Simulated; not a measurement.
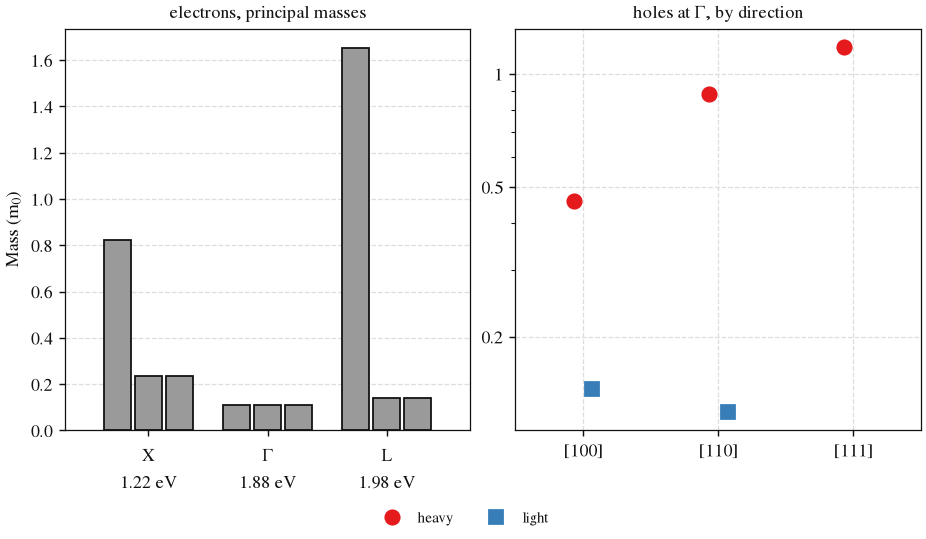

Effective masses at the band extrema of zincblende AlAs, space group F-43m, 2 atoms in the primitive cell, in a cell relaxed beforehand (cubic a = 5.629 Å), in units of the free-electron mass, from finite differences of the levels. Left, the three principal masses of each conduction valley, with its energy above the valence top; right, the masses of the bands that meet at the valence top. The light hole along [111] is left out. Each mass comes from the mean inverse mass of a pair of spin states, which spin-orbit coupling splits away from the extremum where the crystal has no centre of inversion.

Level of theory: LDA, built-in PAW set, spin-orbit coupling, no magnetisation, 8×8×8 k mesh, 420 eV cutoff, fixed occupations.

Hole masses: heavy 0.458 and light 0.145 along [100], heavy 1.18 along [111].

Estimate the light-hole mass along [111] from the Luttinger form.

Along [100] the inverse masses are γ1 ∓ 2γ2, so γ1 = 4.54 and γ2 = 1.18. Along [111] they are γ1 ∓ 2γ3 and add up to 2γ1, which gives a light mass of 0.122. The run gives 0.122, and γ3 = 1.84.

What are the masses of the lowest valley?

It lies at X, 1.22 eV above the valence top, with one mass of 0.823 and two of 0.233. Its 3 equivalent valleys give a density-of-states mass N^(2/3) (m1 m2 m3)^(1/3) = 0.738, and averaged over them a conductivity mass 3/(1/m1 + 1/m2 + 1/m3) = 0.306.

Not shown: a further valence band at Γ, 0.313 eV under the top.

```
valley  energy (eV)  valleys     m1     m2     m3
     X         1.22        3  0.823  0.233  0.233
     Γ         1.88        1  0.109  0.109  0.109
     L         1.98        4   1.65   0.14   0.14
```

The PAW data sets were made with another functional. LDA, GGA and most meta-GGA functionals understate gaps. An understated gap makes light masses too light.

Run time: the run behind this (2 atoms in its input) needed 22 s (wall time) on one thread of Arm Neoverse V1, with a peak memory of 0.34 GiB. The command was `dft run input.yaml --threads 1 --pin off --max-ram 3072MiB --backend cpu --events-out ev --progress --plain --runs-dir out`. The host was shared, so the time is rough. The program was a development build.
